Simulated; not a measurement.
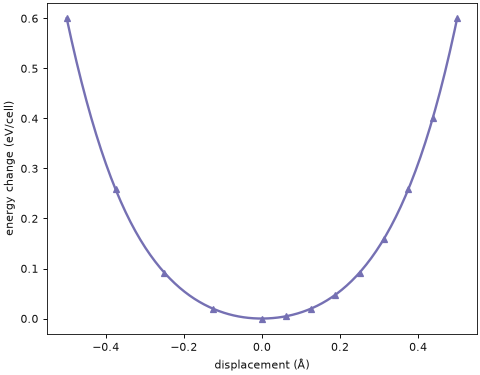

Plotted: energy change against displacement.

How it was computed, with an electronic-structure code: all atoms of one element of a crystal moved along a line, all else fixed, by plane-wave density functional theory with PAW datasets, free energies less that of the undisturbed cell, pressure positive in compression; scalar-relativistic. Level: PBEsol, no spin polarisation.

Question: For which of these solids was it computed?
A. HgBr, I4/mmm (No. 139), 30.2 Å³/atom, moved element Br, direction [0.0, 0.0, 1.0]
B. HfOs, Pm-3m (No. 221), 17.0 Å³/atom, moved element Os, direction [0.0, 1.0, 0.0]
C. NbRu, P4/mmm (No. 123), 15.2 Å³/atom, moved element Nb, direction [1.0, 0.0, 0.0]

Answer: A, HgBr: energy change from 0.0000 eV/cell to 0.6000 eV/cell. The others give: NbRu, energy change from 0.0000 eV/cell to 0.0964 eV/cell; HfOs, energy change from 0.0000 eV/cell to 0.9731 eV/cell.

For HfOs, limits of the calculation: reference crystal is not relaxed.

For HgBr, limits of the calculation: reference crystal is not relaxed.

For NbRu, limits of the calculation: reference crystal is not relaxed.

Cost: 27 of the runs behind this (PBEsol single point; inputs of 2 to 4 atoms) took 4.8 to 44 s of wall time each (median 26 s), on one thread of Arm Neoverse V1 or Arm Neoverse V2. The hosts were shared with other jobs. The program was a development build.
